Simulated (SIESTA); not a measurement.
## A series of single points on In

System: In (I4/mmm, 1 atom in the cell).
Method: Kohn-Sham DFT of a periodic cell, PBEsol, PseudoDojo 0.4 standard, converted to PSML, no spin polarisation (SIESTA 5.4.2).

The 7 runs differ only in the geometry, by an even scaling of the cell at fixed fractional positions. The structure derives from an entry of the Crystallography Open Database.

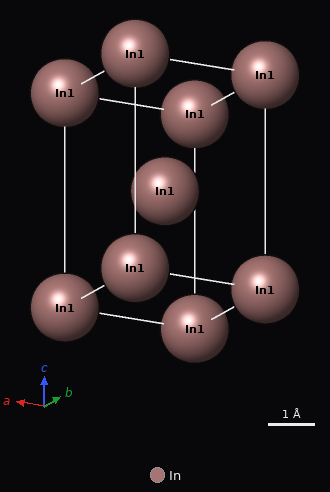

Figure 1. The structure of run 4 (spheres-only view of the cell 2 times as large as that of the calculation, set on its symmetry axes, seen at an oblique angle; atoms are numbered from 1 in the order of the input). An atom can appear more than once, as a periodic image.

## Input of run 4
```
SystemName                      In
SystemLabel                     In
NumberOfSpecies                 1
NumberOfAtoms                   1
%block ChemicalSpeciesLabel
  1  49 In
%endblock ChemicalSpeciesLabel

LatticeConstant                 1.0 Ang
%block LatticeVectors
    -1.6254700000     1.6254700000     2.4737000000
     1.6254700000    -1.6254700000     2.4737000000
     1.6254700000     1.6254700000    -2.4737000000
%endblock LatticeVectors
AtomicCoordinatesFormat         Fractional
%block AtomicCoordinatesAndAtomicSpecies
     0.0000000000     0.0000000000     0.0000000000  1  In
%endblock AtomicCoordinatesAndAtomicSpecies

%block kgrid.MonkhorstPack
   11   0   0  0.0
    0  11   0  0.0
    0   0  11  0.0
%endblock kgrid.MonkhorstPack
XC.Functional                   GGA
XC.Authors                      PBEsol
PAO.BasisSize                   DZP
PAO.EnergyShift                 0.003 Ry
Mesh.Cutoff                     500 Ry
OccupationFunction              FD
ElectronicTemperature           0.05 eV
MaxSCFIterations                120
SCF.MustConverge                false
SCF.Mixer.Method                Pulay
SCF.Mixer.Weight                0.25
SCF.Mixer.History               8
SCF.DM.Tolerance                5.0e-05
SCF.H.Tolerance                 1.0e-03 eV
WriteForces                     true
Charge.Mulliken                 end
Charge.Hirshfeld                end
Charge.Voronoi                  end
SaveRho                         true
SaveElectrostaticPotential      true
%block PAO.Basis
  In 4
  n=5 0 2
    6.955 0.000
  n=5 1 2
    9.500 0.000
  n=4 2 2
    4.114 0.000
  n=5 2 1
    9.500
%endblock PAO.Basis
```

Command:
```bash
siesta In.fdf > In.out 2>&1
```

Lattice vectors (Å) and fractional positions of run 4:
```
  -1.625470    1.625470    2.473700
   1.625470   -1.625470    2.473700
   1.625470    1.625470   -2.473700
In  0.000000  0.000000  0.000000
```

Run 3 has the same physical settings and fractional positions; its lattice vectors (Å) are:
```
  -1.614560    1.614560    2.457097
   1.614560   -1.614560    2.457097
   1.614560    1.614560   -2.457097
```

## Results, with one run withheld

| run | volume per atom (Å³) | free energy per atom, from the lowest run given (meV) | pressure (GPa) |
| --- | --- | --- | --- |
| 1 | 24.575 | 9.66 | 2.81 |
| 2 | 25.098 | 3.12 | 1.54 |
| 3 | 25.621 | ? | ? |
| 4 | 26.144 | 0.00 | −0.55 |
| 5 | 26.666 | 3.24 | −1.39 |
| 6 | 27.189 | 9.04 | −2.12 |
| 7 | 27.712 | 17.10 | −2.81 |

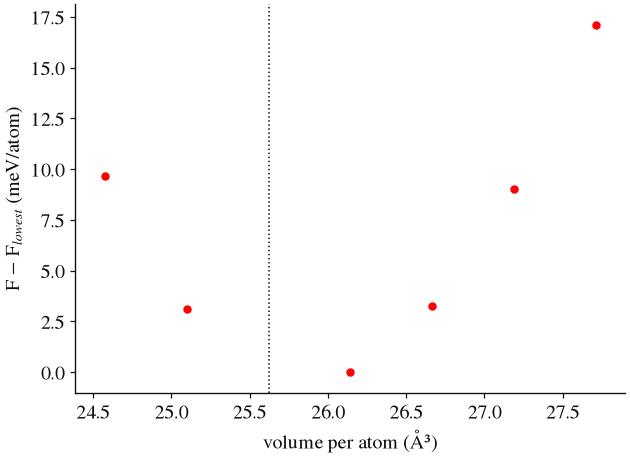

Figure 2. Free energy per atom of the runs given; the dotted line marks run 3.

Fit the runs given and predict run 3.

A cubic polynomial in V^(−2/3) (the Birch–Murnaghan form), fitted to the 6 runs given, misses them by at most 0.12 meV per atom. With x = V^(−2/3) − 0.11339 Å⁻², it reads F = 0.27633 − 1282.4 x + 6.5269e+05 x² − 4.0038e+05 x³ (meV per atom). At run 3 it gives −0.04 meV per atom, and the run itself gives −0.14. The slope of the fit gives a pressure −dF/dV of 0.43 GPa there, and the run prints 0.48 GPa. The two needn't agree exactly: the fit is approximate, and the printed stress carries an error of its own. The fit has its minimum at 25.853 Å³ per atom, where V d²F/dV² gives 46.9 GPa. Cell shape and fractional positions are held, so this is the stiffness under even scaling; the relaxed bulk modulus wasn't computed.

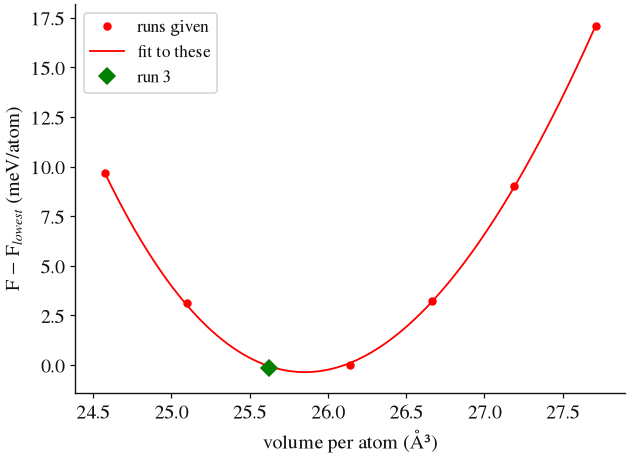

Figure 3. The fit and the withheld run.

## Some lines of the output (run 3)
```
[...]
outcell: Cell volume (Ang**3)        :     25.6207
stepf: Fermi-Dirac step function
siesta: Etot    =     -1803.712030
siesta: FreeEng =     -1803.715534
        iscf     Eharris(eV)        E_KS(eV)     FreeEng(eV)     dDmax    Ef(eV) dHmax(eV)
siesta: E_KS(eV) =            -1803.8126
siesta: E_KS - E_eggbox =     -1803.8126
siesta: Etot    =     -1803.812616
siesta: FreeEng =     -1803.816281
siesta:         Fermi =      -4.397033
siesta: Cell volume =         25.620701 Ang**3
    Orbital volume contribution        =           1.971223 eV
```

Notes: Points of doubt noted for this run: mulliken charges of long orbitals. With a small basis of atomic orbitals these values can differ much from converged plane-wave results.

Timing: 7 timed runs behind this (PBEsol single point) took 36 to 43 s of wall time each (median 41 s), on one thread of AMD EPYC 9R45 (Zen 5). Launch command of the longest: `siesta < In.fdf > In.out 2>&1`. The hosts were shared with other jobs.
